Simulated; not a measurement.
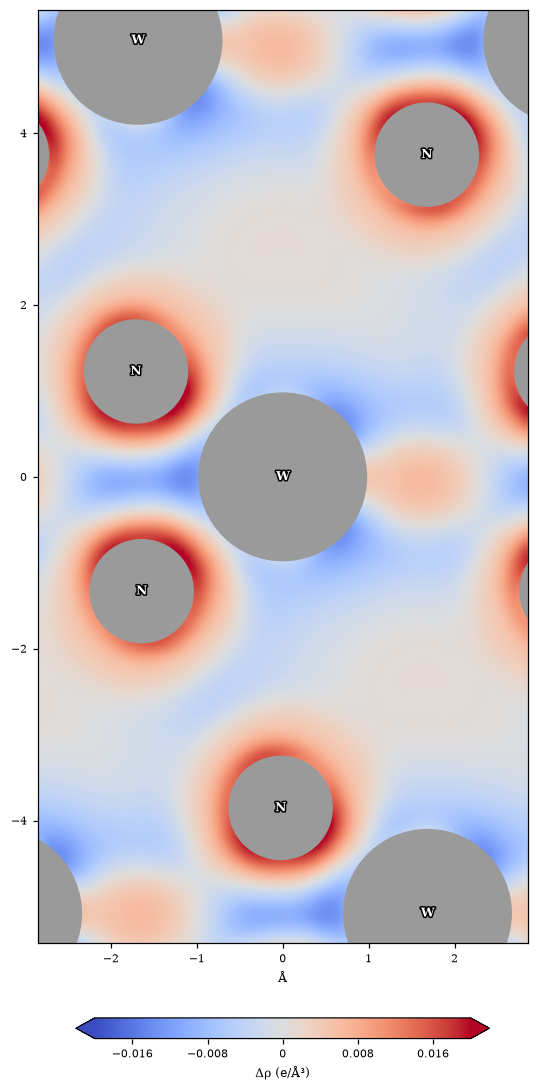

W2N3: difference of two self-consistent densities at the same geometry, ρ(r2SCAN) − ρ(PBE), on the (010) plane of the conventional cell. Grey discs cover the cores, where the PAW densities can't be compared. Cores are masked to 1.0 Å (W) and 0.6 Å (N).

Space group Cm. Spin-orbit coupling, left out here, splits and shifts the levels of such heavy elements, by tenths of an eV up to several eV. The cell comes from a database of computed structures, not from a measurement.

Both runs: unnamed code, scalar-relativistic, plane waves and PAW, same cutoff, k-points and PAW files (made with PBE).

How does the change of level move the electrons?

Against PBE, and outside the masked cores, the largest gain lies at the edge of the masked core of N, and the largest loss lies at the edge of the masked core of W. Bader charges are W +1.80 to +2.46 and N −1.32 e with PBE and W +1.87 to +2.58 and N −1.38 e with r2SCAN. At this volume the pressure is 3 GPa with PBE and −3 GPa with r2SCAN.

Run times: 110 s (r2SCAN) and 100 s (base cell), on 2 threads of AMD EPYC 7R43 64-Core Processor (Zen 3), on a shared host.
